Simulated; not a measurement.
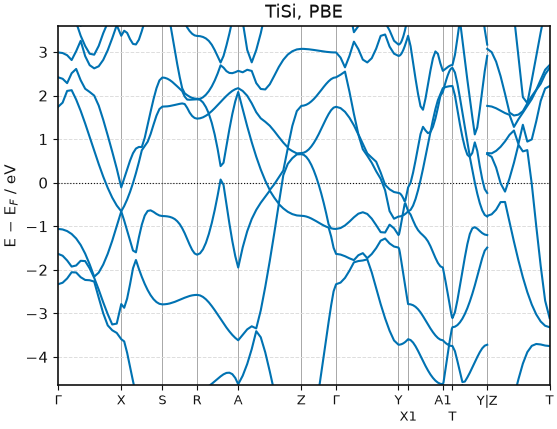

Band structure. Energies are counted from the Fermi level.

Input of the run:

```yaml
crystal:
  lattice:
    - [1.816178, -2.117624, 0.0]
    - [1.816178, 2.117624, 0.0]
    - [0.0, 0.0, 3.803934]
  atoms:
    - { symbol: Ti, position: [0.5, 0.5, 0.0] }
    - { symbol: Si, position: [0.0, 0.0, 0.5] }
hamiltonian:
  xc: pbe
  pseudopotentials: { kind: paw }
kpoints:
  mp_grid: { grid: [6, 6, 4] }
  band_path:
    path:
      - [[0.0, 0.0, 0.0], [0.4338904303, 0.4338904303, 0.0], [0.0, 0.5, 0.0], [0.0, 0.5, 0.5], [0.4338904303, 0.4338904303, 0.5], [0.0, 0.0, 0.5], [0.0, 0.0, 0.0], [-0.5, 0.5, 0.0], [-0.4338904303, 0.5661095697, 0.0], [-0.4338904303, 0.5661095697, 0.5], [-0.5, 0.5, 0.5], [-0.5, 0.5, 0.0]]
      - [[0.0, 0.0, 0.5], [-0.5, 0.5, 0.5]]
    npoints: 14
scf:
  occupations: { method: fermi_dirac, width: 0.05 }
  n_extra_bands: 6
output:
  forces: true
  stress: true
  eigenvalues: true
  fatbands: false
```

System: TiSi, space group Cmmm, 2 atoms in the primitive cell.

PBE, built-in PAW, no spin polarisation, no spin-orbit coupling, 6×6×4 k mesh, 420 eV cutoff, Fermi-Dirac smearing of 0.05 eV.

Question: Metal, semiconductor or insulator?

Answer: A metal: bands cross the Fermi level along this path.

Question: Which levels at X lie nearest to the Fermi level?

Answer: At X the nearest levels lie 0.11 eV below and 3.37 eV above the Fermi level.

The k mesh is coarse (spacing up to 0.41 Å⁻¹), so the values aren't converged. The cell comes from a database of computed structures, and whether it is the stable form of this composition wasn't checked. Bands are joined in order of energy, so crossings between the computed points show as kinks or gaps. In reduced coordinates of the cell that was run, X is (0.434, 0.434, 0), S is (0, 0.5, 0), R is (0, 0.5, 0.5), A is (0.434, 0.434, 0.5), Z is (0, 0, 0.5), Y is (−0.5, 0.5, 0), X1 is (−0.434, 0.566, 0), A1 is (−0.434, 0.566, 0.5) and T is (−0.5, 0.5, 0.5).

Timing: the PBE band structure behind this (2 atoms in its input) took 1.4 s on 2 threads of Arm Neoverse V1, with a peak memory of 0.29 GiB. Command: `dft run input.yaml --threads 2 --pin off --max-ram 5632MiB --backend cpu --events-out ev --progress --plain --runs-dir out`. The host was shared, and the program was a development build.
